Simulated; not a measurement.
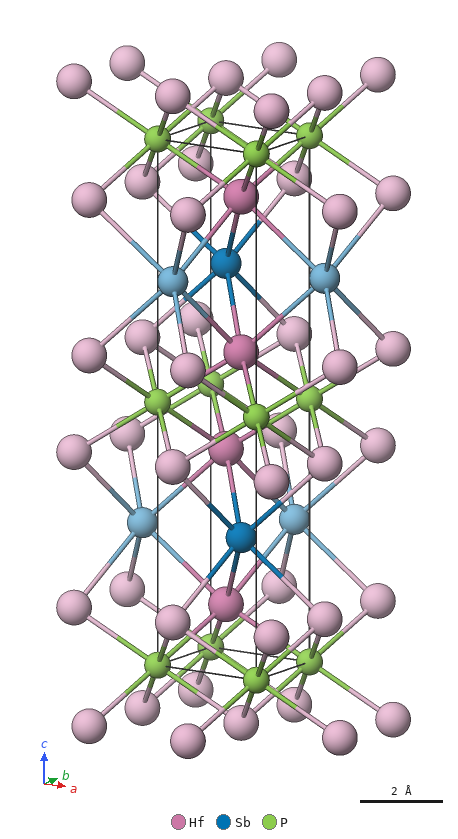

Crystal structure, ball-and-stick style, seen slightly off an axis. The edges of the conventional unit cell are marked. The bonded neighbours beyond the faces are included, in fainter colours.

**What ratio of elements does the structure have?**

Hf₂SbP. The cell holds 4 Hf, 2 Sb, 2 P, counting shared atoms by their share.

**To which lattice type does it belong?**

Primitive hexagonal.

**What extended units do the bonds make?**

The bonds build a three-dimensional framework.

The cell started as a structure listed in the Materials Project. Earlier steps of the study may have refined or changed the cell and positions. It went into a calculation with the program.

Time and hardware: the PBE single point behind this (8 atoms in its input) took 9.3 s of wall time on 2 threads (processor not recorded). The program was a development build.
